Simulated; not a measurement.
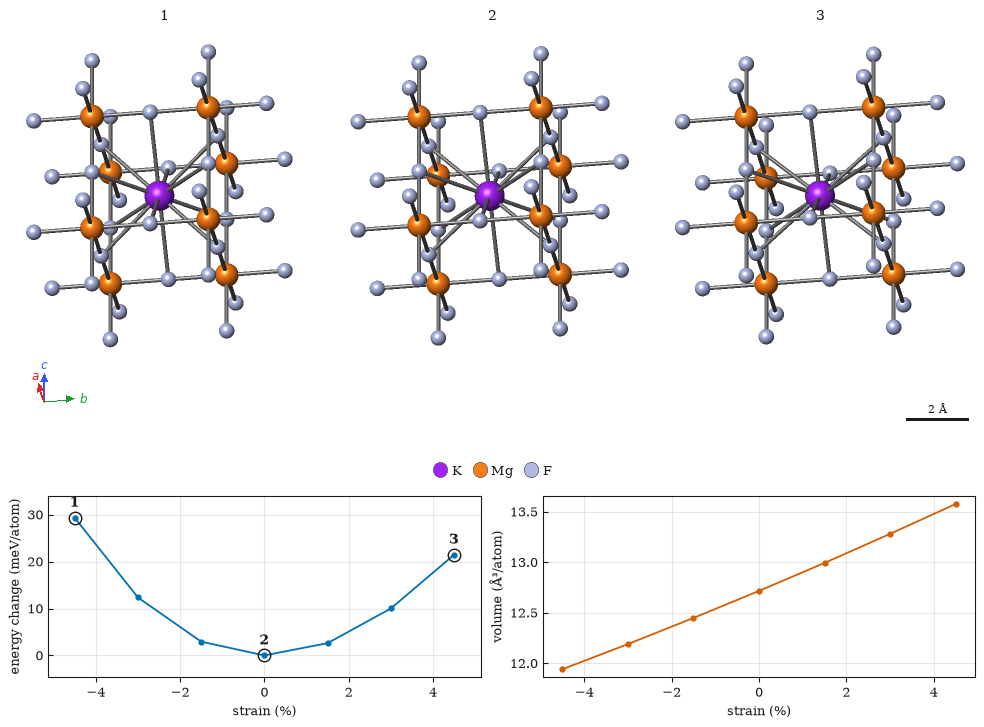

Members of a series of calculations on solid KMgF$_{3}$ (set up in Pm-3m), marked on the first curve. A ball-and-stick model of the cell of the calculation, seen from a free direction.

Computed with DFT PBEsol, scalar-relativistic, plane waves, PAW. (plane-wave cutoff 420 eV; k-point mesh 6 × 6 × 6; occupations gaussian; smearing width 0.02 eV; no spin polarisation)

Which kind of strain is it, and how does the structure respond?

Biaxial strain in the a–b plane, c and atoms relaxed. 1 (strain −4.5 %): energy change 29.3 meV/atom, volume 11.94 Å³ per atom. 2 (strain 0.0 %): energy change 0.0 meV/atom, volume 12.72 Å³ per atom. 3 (strain 4.5 %): energy change 21.5 meV/atom, volume 13.58 Å³ per atom. The rest compares 1 with 3. The drawn cell changes as follows: a = b 3.812 → 4.171 Å (+9.4 %), c 4.110 → 3.902 Å (−5.0 %); the volume changes by +13.7 %. Near-neighbour distances before and after: F–K 2.695 → 2.949 Å, F–Mg 1.906 → 2.085 Å, F–Mg 2.055 → 1.951 Å.

Wall-clock times with 5 atoms in the input, where recorded: PBEsol single point, 2.2 s; PBEsol cell relaxation (6 runs), 11 to 27 s each. They ran on one thread of Arm Neoverse V1. The times give a sense of scale, and aren't a controlled comparison. The hosts were shared, so the times are rough. The program was a development build.
